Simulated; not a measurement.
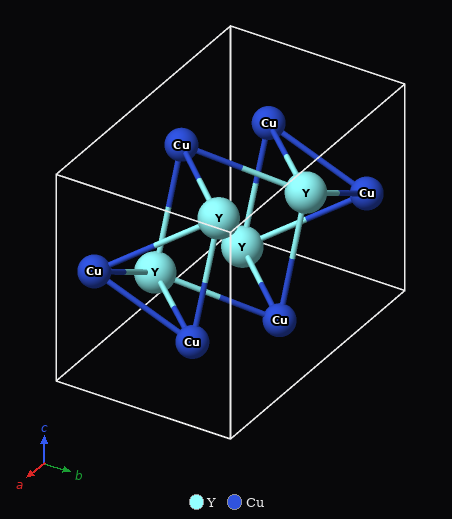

Crystal structure, ball-and-stick style, seen along [111]. Atoms at the boundary of the conventional unit cell (the box) are drawn once for each face, edge or corner they touch.

The cell is given by a = 7.18 Å, b = 4.49 Å, c = 5.33 Å, α = 90.00°, β = 90.00°, γ = 90.00°.

Bond cut-offs: Cu–Cu up to 2.95 Å, Cu–Y up to 3.16 Å (cut-off distances).

Question: Work out the formula from the picture.

Answer: YCu. The cell holds 4 Y, 4 Cu, counting shared atoms by their share.

Question: In how many dimensions do the bonds extend?

Answer: The bonds build a three-dimensional framework.

The cell started as a structure listed in the Materials Project. Earlier steps of the study may have refined or changed the cell and positions. A calculation with the program used it as input.

Run time: the PBE single point behind this (8 atoms in its input) needed 15 s (wall time) on one thread of Intel Xeon Platinum 8488C (Sapphire Rapids), with a peak memory of 0.58 GiB. The host was shared, so the time is rough. The program was a development build.
